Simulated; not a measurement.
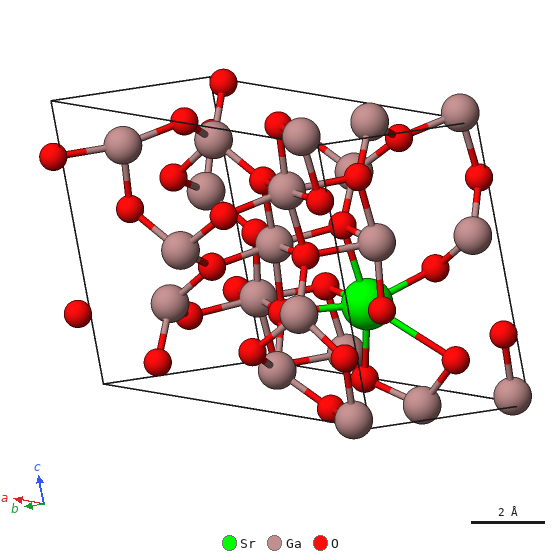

Crystal structure, ball-and-stick style, seen from a general direction. The parallelepiped is the supercell. The host is Ga2O3, in a cell of 40 sites, and the cell is neutral.

Identify the point defect.

Answer. Strontium on a gallium site (a substitutional impurity). It is bonded to seven O at about 2.3 to 3.0 Å.

Method used: DFT PBE, scalar-relativistic, plane waves, PAW. It ran with 420 eV cutoff, the zone sampled with 2×2×2 points, Gaussian smearing of 0.02 eV, collinear spins.

Does the defect carry a magnetic moment?

Answer. Yes, a net moment of 1.0 μB per cell in this solution.

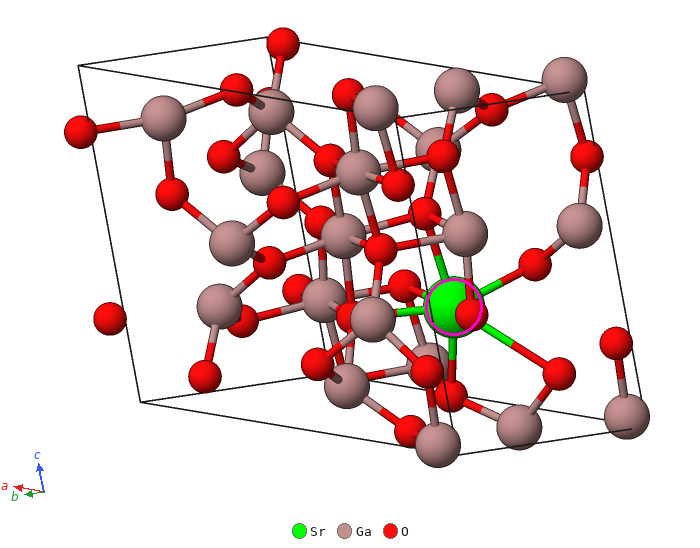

The same cell with a ring at the defect's site.

The atoms were relaxed in the host's cell with DFT PBE, scalar-relativistic, plane waves, PAW.

The PBE relaxation behind this (40 atoms in its input) took 4.7 min of wall time on 8 threads of Arm Neoverse V1, with a peak memory of 3.6 GiB. The machine was shared with other jobs. The program was a development build.
